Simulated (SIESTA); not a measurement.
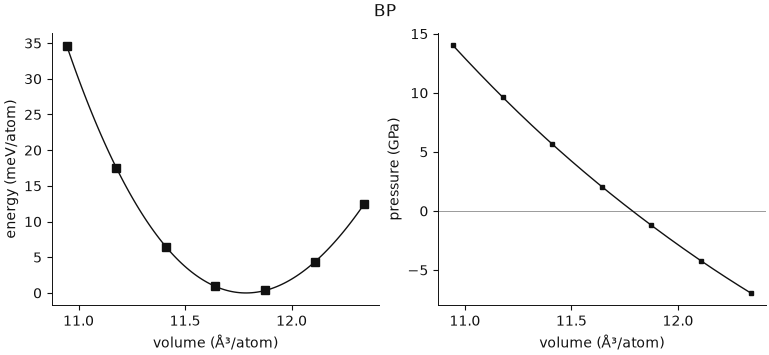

The picture above shows the energy and pressure against volume for BP, space group P6_3mc (No. 186).

Cell as given: a = 3.188 Å, b = 3.188 Å, c = 5.290 Å, α = 90.00°, β = 90.00°, γ = 120.00°; 4 atoms.

Method: DFT in numerical atomic orbitals with pseudopotentials, no spin polarisation; energies at scaled volumes of the given cell, shape and fractions fixed, counted from the fit's minimum, third-order Birch-Murnaghan fit (SIESTA 5.4.2). Level: PBEsol.

- k mesh: 10×10×5
- occupations: Fermi–Dirac
- smearing width: 0.05 eV
- potentials: PseudoDojo 0.4 standard, converted to PSML, two zetas on semicore shells
- program settings: basis DZP, mesh cutoff 500 Ry

Give the values behind the plot as a table.

```tsv
volume (Å³/atom)	energy (meV/atom)	pressure (GPa)
10.94	34.66	14.01
11.18	17.54	9.64
11.41	6.48	5.66
11.64	0.91	2.06
11.88	0.34	-1.22
12.11	4.34	-4.22
12.34	12.50	-6.94
```

Caveats: mulliken charges of long orbitals; the atomic fractions, and in a volume scan the shape, are frozen while scaling, which makes layered, chain and framework solids too stiff.

The PBEsol equation of state behind this (4 atoms in its input) took 7.2 min (wall time) on one thread of Arm Neoverse V2. The host was shared with other jobs, which can slow a run.
